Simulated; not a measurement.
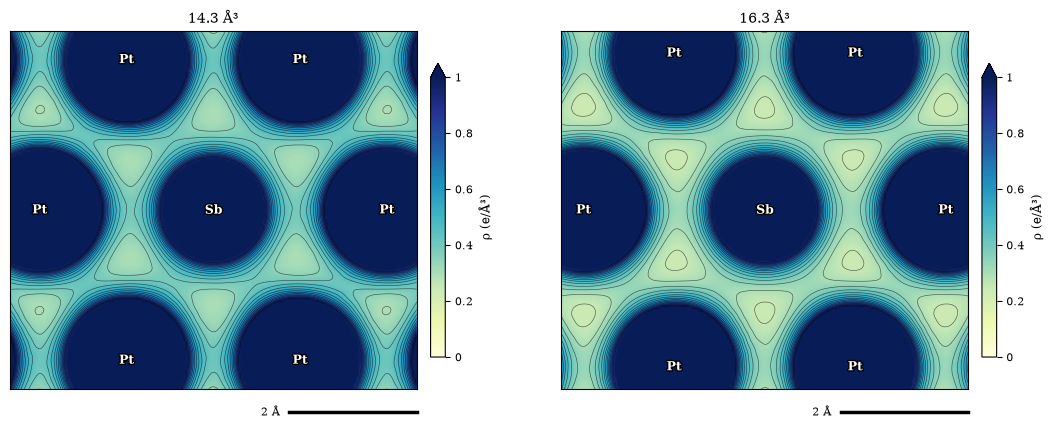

SbPt₇. The valence pseudo-density of cells scaled evenly to different volumes (given per atom above each panel), on the (001) plane of each (indices in the axes of the cell below), at one length scale and on one colour scale.

A structure from a database of computed crystals, not necessarily the ambient phase; computed without spin polarisation.

These are results of DFT PBE, scalar-relativistic, plane waves, PAW, not measurements.

Core electrons are frozen (PAW), and the valence fields are smoothed inside the atomic spheres.

The largest cell:

```yaml
crystal:
  lattice:
    - [0.00000, 4.02522, 4.02522]
    - [4.02522, 0.00000, 4.02522]
    - [4.02522, 4.02522, 0.00000]
  atoms:
    - { symbol: Sb, position: [0.00000, 0.00000, 0.00000] }
    - { symbol: Pt, position: [0.50000, 0.50000, 0.50000] }
    - { symbol: Pt, position: [0.00000, 0.50000, 0.00000] }
    - { symbol: Pt, position: [0.50000, 0.00000, 0.00000] }
    - { symbol: Pt, position: [0.00000, 0.50000, 0.50000] }
    - { symbol: Pt, position: [0.50000, 0.00000, 0.50000] }
    - { symbol: Pt, position: [0.00000, 0.00000, 0.50000] }
    - { symbol: Pt, position: [0.50000, 0.50000, 0.00000] }
```

| volume (Å³/atom) | Sb–Pt contact in the plane (Å) | ρ at its midpoint (e/Å³) | pressure (GPa) | 
| --- | --- | --- | --- |
| 14.35 | 2.728 | 0.399 | 39.2 | 
| 15.94 | 2.825 | ? | ? | 
| 16.30 | 2.846 | 0.326 | 0.0 | 

> Estimate the missing row, and compare with the calculation.

Over the known rows ln ρ falls by 1.71 per Å of Sb–Pt distance (the line through the two), which gives 0.338 e/Å³ at 2.825 Å; the calculation gives 0.338 e/Å³. For the pressure, a straight line in volume between the neighbouring rows gives 7.2 GPa; the calculation gives 5.2, lower because pressure rises ever faster on compression.

Time and hardware: 3 timed runs behind this (PBE single point; inputs of 8 atoms) took 11 to 86 s of wall time each, on 2 threads of Intel Xeon Platinum 8259CL (Skylake/Cascade Lake). Launch command: `dft run input.yaml --threads 2 --pin off --max-ram 5120MiB --backend cpu --events-out ev --progress --plain --runs-dir out`. The hosts were shared, and the program was a development build.
